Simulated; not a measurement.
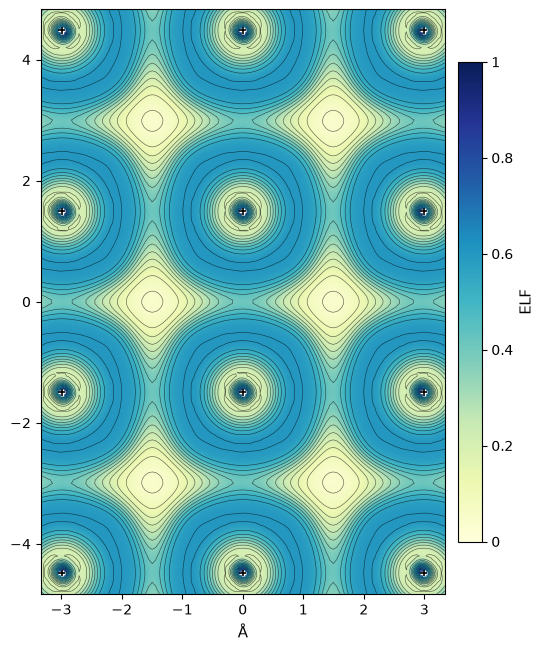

The electron localisation function on a plane through atoms (crosses mark nuclei in the plane).

All numbers below come from DFT PBEsol, scalar-relativistic, plane waves, PAW.

Candidates:
A. TiAs, a = 3.60 Å, b = 3.60 Å, c = 11.97 Å, α = 90.00°, β = 90.00°, γ = 120.00°. Space group P6₃/mmc; computed without spin polarisation.
B. I, a = 2.99 Å, b = 2.99 Å, c = 4.99 Å, α = 90.00°, β = 90.00°, γ = 90.00°. Space group I4/mmm; computed pressure about 32 GPa in this cell; computed without spin polarisation.
C. Li$_{3}$VO$_{4}$, a = 6.29 Å, b = 5.42 Å, c = 4.92 Å, α = 90.00°, β = 90.00°, γ = 90.00°. Space group Pmn2₁; computed without spin polarisation.

**Which candidate gave the map?**

Candidate B: I on the (001) plane of the conventional cell, which holds I. I–I (2.99 Å): the ELF is about 0.40 at the midpoint.

Timing: 3 timed runs behind this needed 6.2 s to 2.8 min of wall time each, on 1 to 8 threads of various AMD EPYC, Arm Neoverse and Intel Xeon processors. The hosts were shared, and the program was a development build.
